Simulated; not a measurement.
# SiC: a frozen normal mode

The task, for SiC: trace the energy along mode 6.

Method: DFT PBE, scalar-relativistic, plane waves, PAW.

**What is known from experiment.**

The hexagonal space group P6₃mc covers several stackings of SiC, so each value below belongs to the polytype named.

For 6H at 292 K, polarised infrared reflectance puts the E1(TO) mode at 797.5 cm⁻¹ and the LO mode for E ⊥ c at a wavelength of 10.26 µm [2]. The TO value is a one-oscillator fit to a gray crystal, with reflectance scaled to a 97% maximum; the colour is linked to impurities that should not affect the main band [2].

For E ∥ c, A1(TO) is fitted at 787.8 cm⁻¹; its position is hard to constrain but clearly below that for E ⊥ c [2]. The corresponding A1(LO) is 966.9 cm⁻¹ with one oscillator and 968.9 cm⁻¹ with four [2]. Compiled 6H dielectric constants along c are 10.03 (static) and 6.70 (high-frequency) [3]. Their ratio, about 1.5, matches the squared LO/TO frequency ratio; this is a consistency check rather than independent support, since static constants of SiC are commonly derived from phonon frequencies by this very relation.

The four-oscillator fit adds weak features at 836.0 (broad), 883.7 and 888.5 cm⁻¹; the source suggests that impurities are connected with the strength of the folded modes [2]. A synthetic moissanite gem shows a further weak mode at 970.0 cm⁻¹ for E ⊥ c, which the source finds consistent with zone folding [2].

Hard X-ray photoemission from n-type 4H wafers, through about 10 nm of annealed SiO₂ on the Si face, gives C 1s at 282.7 eV, alike for four annealing atmospheres [6]. For the N₂-annealed sample, Si 1s lies at 1840.5 ± 0.1 eV, and Si 2s at 151.8 and 151.9 ± 0.1 eV with 6 and 4 keV photons [6]. These energies depend on the Fermi level, so splittings compare better with theory than absolute positions.

Compiled 6H bond lengths are 1.886 Å (three bonds) and 1.894 Å (along the stacking axis) [7]. Compiled cyclotron-resonance masses for 6H are 0.66 ± 0.02 (perpendicular) and 1.85 ± 0.03 m₀ (parallel) for holes, and 0.48 ± 0.02 m₀ for electrons (perpendicular) [8].

The compiled 6H indirect gap, 3.02 eV, is labelled room temperature [4] but matches the known low-temperature excitonic gap. Zero-point motion and exciton binding both place such an edge below a static quasiparticle gap.

Raman lines of a natural 6H grain from siliceous breccia include A1(LO) at 963.0 ± 0.3 cm⁻¹, below both infrared results, and E2(TO) at 762.0 and 783.0 ± 0.3 cm⁻¹ [1]. The E2 lines are unusual, lying some 5 cm⁻¹ below their customary positions.

Several compiled values are doubtful. The 4H c axis of 10.053 Å [3] is roughly 0.3% short. The 6H expansion along a, 4.3 × 10⁻⁶ /K [5], is too high for room temperature, where about 3 × 10⁻⁶ /K is usual. The 4H exciton binding energy of 35 meV [9] compares with a usual 20 meV. The 6H "optical phonon energy" of 0.104 eV [10] falls between the zone-centre TO and LO energies and represents neither.

Sources

[1] "Insight into the structural, elastic and electronic properties of a new orthorhombic 6O-SiC polytype" (2020, doi:10.1038/s41598-020-64415-4)
[2] "Optical properties of silicon carbide for astrophysical applications I. New laboratory infrared reflectance spectra and optical constants" (2008, arXiv:0803.1210)
[3] a printed reference work, on basic parameters of silicon carbide polytypes
[4] a printed reference work, on semiconductor band gaps, excitons and lattice parameters
[5] a printed reference work, on material properties of III-nitride semiconductors and SiC
[6] "Effects of nitridation on SiC/SiO$_2$ structures studied by hard X-ray photoelectron spectroscopy" (2019, arXiv:1912.06592)
[7] a printed reference work, on structural, mechanical and thermal properties of silicon carbide polytypes
[8] a printed reference work, on effective masses and transport in group IV semiconductors
[9] a printed reference work, on zinc oxide ultraviolet photodetectors and wide-gap semiconductors
[10] a printed reference work, on MESFET devices and semiconductor material properties

This is context; the session makes no direct comparison.

## Step 1: The structure to begin with

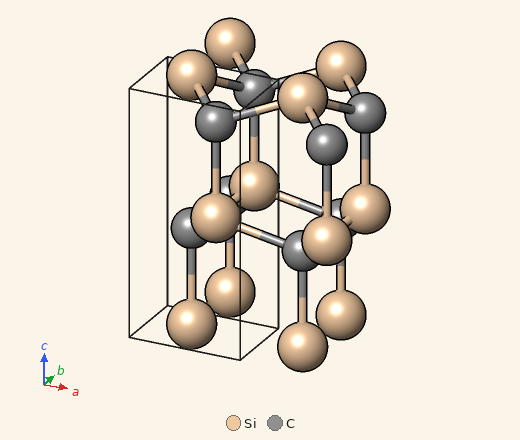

Start, viewed slightly off an axis; silicon light orange, carbon grey. 2×2×1 cells are drawn. Atoms on the faces are drawn again on the opposite ones.

Coordinates:

```
CELL_PARAMETERS angstrom
3.07600 0.00000 0.00000
-1.53800 2.66389 0.00000
0.00000 0.00000 5.04800
ATOMIC_POSITIONS crystal
Si 0.33333 0.66667 0.00000
Si 0.66667 0.33333 0.50000
C 0.33333 0.66667 0.38500
C 0.66667 0.33333 0.88500
```

No relaxation comes first: the listed cell is the starting point.

## Step 2: Zero of energy

The reference gives a free energy of -1774.2661 eV, pressure 3.70 GPa, largest force 0.753 eV/Å and gap on the mesh 2.33 eV. It was computed beforehand with the settings of the runs below.

## Step 3: Setting up a frozen normal mode

Mode 6 of the phonon run on this cell, counted from the lowest, is frozen in: each atom moves by x times its row below, so x is the largest displacement.

```
atom     ux     uy      uz
 Si1  0.000  0.000   1.000
 Si2  0.000  0.000  -1.000
  C3  0.000  0.000  -0.174
  C4  0.000  0.000   0.174
```

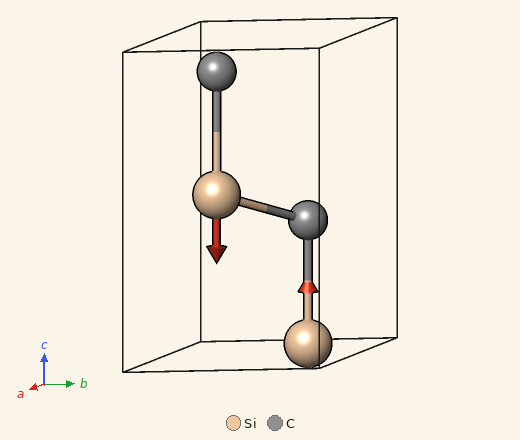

The mode's pattern as arrows, enlarged. Each atom of the cell is drawn once.

## Step 4: x = -0.120 Å

input.yaml reads:

```yaml
crystal:
  lattice:
    - [3.0759982064, 0.0, 0.0]
    - [-1.5379991032, 2.6638925888, 0.0]
    - [0.0, 0.0, 5.048]
  atoms:
    - { symbol: Si, position: [0.3333333333, 0.6666666667, -0.0237717908] }
    - { symbol: Si, position: [0.6666666667, 0.3333333333, 0.5237717908] }
    - { symbol: C, position: [0.3333333333, 0.6666666667, 0.3891293744] }
    - { symbol: C, position: [0.6666666667, 0.3333333333, 0.8808706256] }
basis:
  ecutwfc: 420
kpoints:
  mp_grid: { grid: [12, 12, 6] }
hamiltonian:
  xc: pbe
scf:
  occupations: { method: gaussian, width: 0.05 }
output:
  forces: true
  stress: true
  eigenvalues: true
```

Launch:

```sh
dft run input.yaml --threads 2 --pin off --max-ram 5120MiB --backend cpu --events-out ev --progress --plain --runs-dir out
```

What it wrote, cut to the lines that bear on the results:

```text
Warning: RAYON_NUM_THREADS=2 ignored (pool sized by the plan → 2); use --threads N
[...]
Pseudopotentials: kind: paw
Pseudopotential: Si, paw, valence charge 4, recommended cutoff 420 eV (normal), Si.paw
Pseudopotential: C, paw, valence charge 4, recommended cutoff 420 eV (normal), C.paw
Functional definition: PBE
[...]
Crystal: 4 atoms, lattice volume = 41.364 Å³
Basis set: ecut = 420 eV, 785 PW (Γ), exchange–correlation on 48×48×72 points (8 copies of the dense FFT grid, shifted against one another)
Bands: 12, of which v1, the nominal top of the filled ones, is band 8 counted from 1 (7 counted from 0)
Symmetry: 6 space group operations
Space group: P3m1 (ITA 156), of the structure as read, at distance tolerance 3.5e-5 Å
k-points: 100 of 864 (time reversal used)
[...]
SCF iter   1: F=—  HF=-1773.795520 eV  |F-HF|=—  |Δ(HF+E_count)|=         —  Δρ=2.95e-3  dr2=3.83e-3  ethr=1.77e-3  ⟨swp⟩=5.3  Hψ=7945  notcnv=0
[...]
SCF iter   6: F=-1773.795359 eV  HF=-1773.795359 eV  |F-HF|=1.96e-8  |Δ(HF+E_count)|=   1.00e-6  Δρ=1.24e-5  dr2=8.53e-8  ethr=6.25e-10  ⟨swp⟩=6.0  Hψ=6472  notcnv=0
[...]
SCF converged after 6 iterations
Free energy (F): -1773.795359 eV
[...]
E sigma→0 (E₀):  -1773.795359 eV
Fermi energy:    11.030706 eV
[...]
--- Forces (eV/Å), atoms counted from 1 ---
  atom   1  Si     0.00000000     0.00000000     3.92336330
  atom   2  Si    -0.00000000    -0.00000000    -3.85004303
  atom   3  C     -0.00000000     0.00000000    -0.45078855
  atom   4  C      0.00000000    -0.00000000     0.37745488
[...]
--- Stress (GPa, compression-positive) ---
        6.408216      -0.000000       0.000000
       -0.000000       6.408216      -0.000000
        0.000000      -0.000000       5.947817
  P = ⅓ Tr σ = 6.2548 GPa (62.548 kbar)
--- Band table (eV; the first three rows and the last of 100) ---
  k-point 0: bands = ["-6.2598", "-2.2915", "1.0759", "7.6398", "7.6398", "9.7547", "9.9549", "9.9549", "14.0545", "15.9346", "16.0702", "16.0702"]
[...]
```

Wall time 2.6 s (2 threads of Arm Neoverse V1, shared host); peak memory 0.34 GiB.

## Step 5: x = 0.090 Å

input.yaml reads:

```yaml
crystal:
  lattice:
    - [3.0759982064, 0.0, 0.0]
    - [-1.5379991032, 2.6638925888, 0.0]
    - [0.0, 0.0, 5.048]
  atoms:
    - { symbol: Si, position: [0.3333333333, 0.6666666667, 0.0178288431] }
    - { symbol: Si, position: [0.6666666667, 0.3333333333, 0.4821711569] }
    - { symbol: C, position: [0.3333333333, 0.6666666667, 0.3819029692] }
    - { symbol: C, position: [0.6666666667, 0.3333333333, 0.8880970308] }
basis:
  ecutwfc: 420
kpoints:
  mp_grid: { grid: [12, 12, 6] }
hamiltonian:
  xc: pbe
scf:
  occupations: { method: gaussian, width: 0.05 }
output:
  forces: true
  stress: true
  eigenvalues: true
```

Launch:

```sh
dft run input.yaml --threads 2 --pin off --max-ram 5120MiB --backend cpu --events-out ev --progress --plain --runs-dir out
```

What it wrote, cut to the lines that bear on the results:

```text
[...]
SCF converged after 6 iterations
Free energy (F): -1774.002361 eV
[...]
E sigma→0 (E₀):  -1774.002361 eV
Fermi energy:    10.951567 eV
[...]
--- Forces (eV/Å), atoms counted from 1 ---
  atom   1  Si    -0.00000000     0.00000000    -2.54427005
  atom   2  Si     0.00000000    -0.00000000     3.25326661
  atom   3  C     -0.00000000     0.00000000    -0.08672870
  atom   4  C     -0.00000000    -0.00000000    -0.62227019
[...]
--- Stress (GPa, compression-positive) ---
        5.931261      -0.000000       0.000000
       -0.000000       5.931261      -0.000000
        0.000000      -0.000000       3.519090
  P = ⅓ Tr σ = 5.1272 GPa (51.272 kbar)
--- Band table (eV; the first three rows and the last of 100) ---
  k-point 0: bands = ["-6.1258", "-2.3523", "1.0818", "7.8596", "7.8596", "9.7684", "9.7958", "9.7958", "14.1931", "15.8812", "16.1637", "16.1637"]
[...]
```

Wall time 2.6 s (2 threads of Arm Neoverse V1, shared host); peak memory 0.34 GiB.

## Step 6: x = -0.060 Å

input.yaml reads:

```yaml
crystal:
  lattice:
    - [3.0759982064, 0.0, 0.0]
    - [-1.5379991032, 2.6638925888, 0.0]
    - [0.0, 0.0, 5.048]
  atoms:
    - { symbol: Si, position: [0.3333333333, 0.6666666667, -0.0118858954] }
    - { symbol: Si, position: [0.6666666667, 0.3333333333, 0.5118858954] }
    - { symbol: C, position: [0.3333333333, 0.6666666667, 0.3870646872] }
    - { symbol: C, position: [0.6666666667, 0.3333333333, 0.8829353128] }
basis:
  ecutwfc: 420
kpoints:
  mp_grid: { grid: [12, 12, 6] }
hamiltonian:
  xc: pbe
scf:
  occupations: { method: gaussian, width: 0.05 }
output:
  forces: true
  stress: true
  eigenvalues: true
```

Launch:

```sh
dft run input.yaml --threads 2 --pin off --max-ram 5120MiB --backend cpu --events-out ev --progress --plain --runs-dir out
```

What it wrote, cut to the lines that bear on the results:

```text
Warning: RAYON_NUM_THREADS=2 ignored (pool sized by the plan → 2); use --threads N
[...]
Pseudopotentials: kind: paw
Pseudopotential: Si, paw, valence charge 4, recommended cutoff 420 eV (normal), Si.paw
Pseudopotential: C, paw, valence charge 4, recommended cutoff 420 eV (normal), C.paw
Functional definition: PBE
[...]
Crystal: 4 atoms, lattice volume = 41.364 Å³
Basis set: ecut = 420 eV, 785 PW (Γ), exchange–correlation on 48×48×72 points (8 copies of the dense FFT grid, shifted against one another)
Bands: 12, of which v1, the nominal top of the filled ones, is band 8 counted from 1 (7 counted from 0)
Symmetry: 6 space group operations
Space group: P3m1 (ITA 156), of the structure as read, at distance tolerance 3.5e-5 Å
k-points: 100 of 864 (time reversal used)
[...]
SCF iter   1: F=—  HF=-1774.149260 eV  |F-HF|=—  |Δ(HF+E_count)|=         —  Δρ=2.60e-3  dr2=2.95e-3  ethr=1.77e-3  ⟨swp⟩=5.2  Hψ=7886  notcnv=0
[...]
SCF iter   6: F=-1774.149212 eV  HF=-1774.149212 eV  |F-HF|=4.08e-9  |Δ(HF+E_count)|=   2.26e-7  Δρ=5.87e-6  dr2=1.13e-8  ethr=6.25e-10  ⟨swp⟩=5.7  Hψ=6106  notcnv=0
[...]
SCF converged after 6 iterations
Free energy (F): -1774.149212 eV
[...]
E sigma→0 (E₀):  -1774.149212 eV
Fermi energy:    10.942185 eV
[...]
--- Forces (eV/Å), atoms counted from 1 ---
  atom   1  Si     0.00000000     0.00000000     2.50207322
  atom   2  Si     0.00000000    -0.00000000    -1.34780792
  atom   3  C     -0.00000000     0.00000000    -0.73550096
  atom   4  C     -0.00000000    -0.00000000    -0.41878026
[...]
--- Stress (GPa, compression-positive) ---
        5.590743      -0.000000       0.000000
       -0.000000       5.590743      -0.000000
        0.000000      -0.000000       1.807916
  P = ⅓ Tr σ = 4.3298 GPa (43.298 kbar)
--- Band table (eV; the first three rows and the last of 100) ---
  k-point 0: bands = ["-6.0256", "-2.3999", "1.0867", "8.0460", "8.0460", "9.6528", "9.6528", "9.7771", "14.3038", "15.8362", "16.2331", "16.2331"]
[...]
```

It took 2.6 s on 2 threads of Arm Neoverse V1, shared host; peak memory 0.34 GiB.

## Step 7: At x = 0.030 Å

input.yaml reads:

```yaml
crystal:
  lattice:
    - [3.0759982064, 0.0, 0.0]
    - [-1.5379991032, 2.6638925888, 0.0]
    - [0.0, 0.0, 5.048]
  atoms:
    - { symbol: Si, position: [0.3333333333, 0.6666666667, 0.0059429477] }
    - { symbol: Si, position: [0.6666666667, 0.3333333333, 0.4940570523] }
    - { symbol: C, position: [0.3333333333, 0.6666666667, 0.3839676564] }
    - { symbol: C, position: [0.6666666667, 0.3333333333, 0.8860323436] }
basis:
  ecutwfc: 420
kpoints:
  mp_grid: { grid: [12, 12, 6] }
hamiltonian:
  xc: pbe
scf:
  occupations: { method: gaussian, width: 0.05 }
output:
  forces: true
  stress: true
  eigenvalues: true
```

Launch:

```sh
dft run input.yaml --threads 2 --pin off --max-ram 5120MiB --backend cpu --events-out ev --progress --plain --runs-dir out
```

What it wrote, cut to the lines that bear on the results:

```text
[...]
SCF converged after 6 iterations
Free energy (F): -1774.236924 eV
[...]
E sigma→0 (E₀):  -1774.236924 eV
Fermi energy:    10.944833 eV
[...]
--- Forces (eV/Å), atoms counted from 1 ---
  atom   1  Si    -0.00000000     0.00000000    -0.25124403
  atom   2  Si     0.00000000    -0.00000000     1.66917916
  atom   3  C     -0.00000000     0.00000000    -0.63584116
  atom   4  C     -0.00000000    -0.00000000    -0.78214422
[...]
--- Stress (GPa, compression-positive) ---
        5.386441      -0.000000       0.000000
       -0.000000       5.386441      -0.000000
        0.000000      -0.000000       0.790239
  P = ⅓ Tr σ = 3.8544 GPa (38.544 kbar)
--- Band table (eV; the first three rows and the last of 100) ---
  k-point 0: bands = ["-5.9635", "-2.4302", "1.0898", "8.1778", "8.1778", "9.5471", "9.5471", "9.7820", "14.3761", "15.8053", "16.2758", "16.2758"]
[...]
```

Wall time 2.5 s (2 threads of Arm Neoverse V1, shared host); peak memory 0.34 GiB.

(Part 1 of 2 ends here.)
